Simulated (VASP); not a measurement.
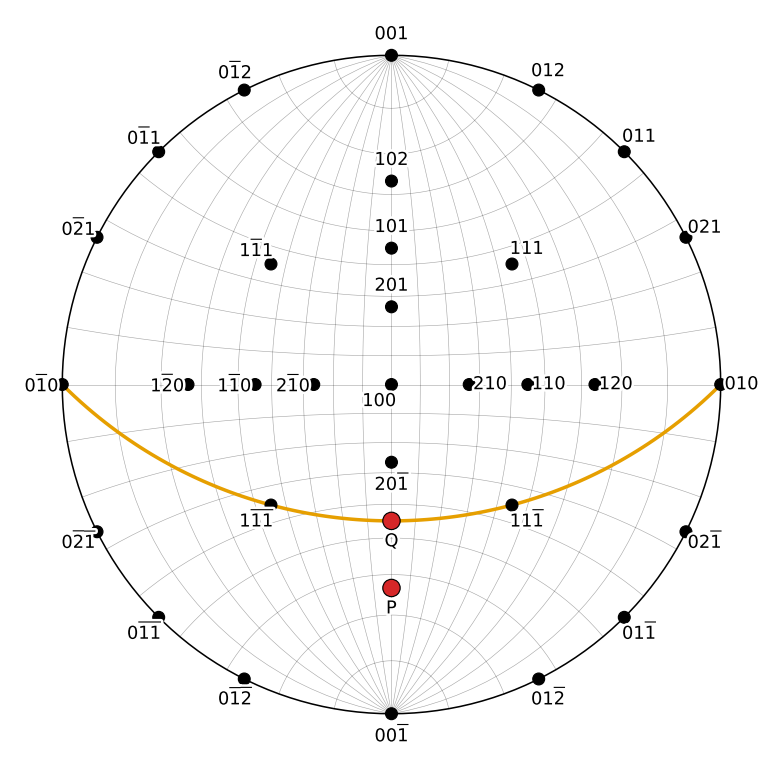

For MgO2, the end point of a relaxation with VASP Kohn-Sham DFT of a periodic cell, PBE, VASP PAW PBE potentials, gw, light (VASP): stereographic projection of plane normals (upper hemisphere) centred on (1 0 0). Geometry calculated from the standardised cell; symmetry tolerance 0.002 Å.

a = 4.883 Å, b = 4.883 Å, c = 4.883 Å, α = 90.00°, β = 90.00°, γ = 90.00°.

### Index the poles marked P, Q.

P is (1 0 −2), 63.4° from the centre; Q is (1 0 −1), 45.0° from the centre.

### Which zone does the coloured great circle trace?

The zone [1 0 1]: its poles satisfy h + l = 0.

### What is the angle between the normals of (1 1 1) and (0 1 0), and what are their d_hkl = 1/|g|?

54.7°; d = 2.819 Å and 4.883 Å.

Run time: the PBE cell relaxation behind this (12 atoms in its input) took 9.1 min of wall time on one MPI rank of Intel Xeon Platinum 8259CL (Skylake/Cascade Lake). Launch command: `mpirun -np 1 vasp_std > vasp.out`. The host was shared with other jobs.
